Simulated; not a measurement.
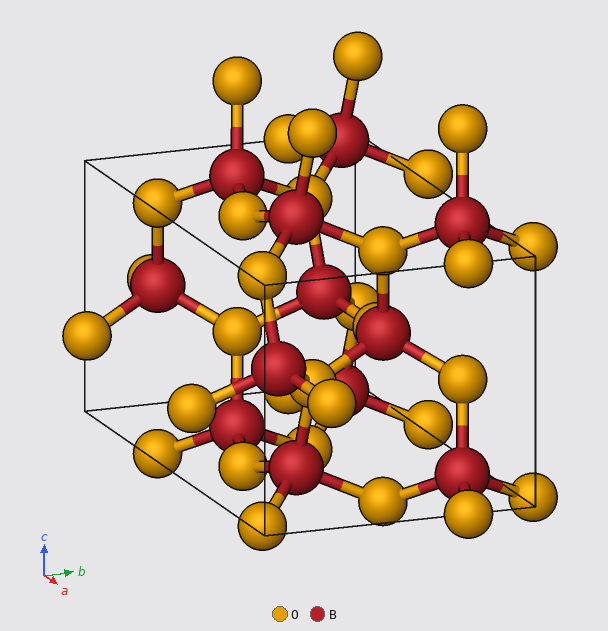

Structure drawing (ball-and-stick), viewed slightly off an axis. The conventional unit cell is drawn as a box. Some atoms of the next cells are drawn as well. Cell: a = 7.77 Å, b = 4.59 Å, c = 4.11 Å, α = 90.00°, β = 90.00°, γ = 90.00°.

Provenance: a structure as deposited in the Crystallography Open Database, scaled to 98.8 % of the listed volume; not relaxed. It was run through an electronic-structure code as a DFT input.

### Notes on the structure:

The formula is B$_{2}$O$_{3}$. It is base-centred orthorhombic, space group Cmc2_1 (No. 36). The cell comprises 4 formula units: 8 B, 12 O. Each B atom is coordinated by four O in a distorted tetrahedral arrangement at about 1.4 to 1.5 Å. O takes two kinds of site: 4a with two B in a bent arrangement at about 1.4 Å; 8b with three B in a trigonal planar arrangement at about 1.5 Å. The bonds build a three-dimensional framework.

The calculation used DFT, PAW plane waves, PBE, with a cutoff energy of 420 eV, k-points about 0.25 Å⁻¹ apart, Fermi-Dirac smearing of 0.1 eV, no spin polarisation.

### Is it conducting or gapped at this level?

An insulator at this level, with a gap of 8.79 eV on the k-mesh.

### State the Bader charges by element.

B +2.38 e; O -1.59 e.

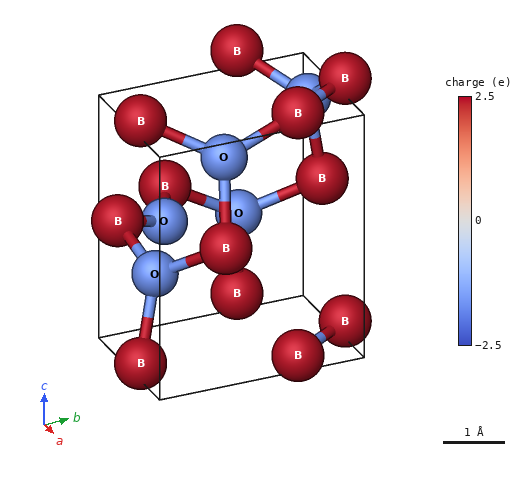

The atoms coloured by those charges. The run's cell of 10 atoms is drawn, so axes and origin can differ from the first picture.

### Can this geometry be taken as optimised?

No. The largest force is 0.41 eV/Å. The pressure is 10.4 GPa, so the cell would expand.

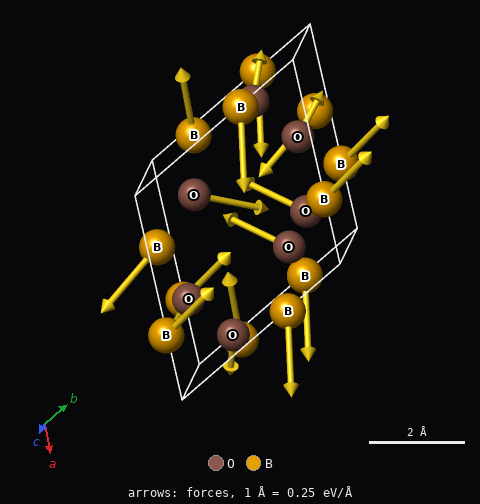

The forces as arrows. The run's cell of 10 atoms is drawn, so axes and origin can differ from the first picture.

The run behind this (10 atoms in its input) needed 1.7 min of wall time on one thread (processor not recorded). The program was a development build.
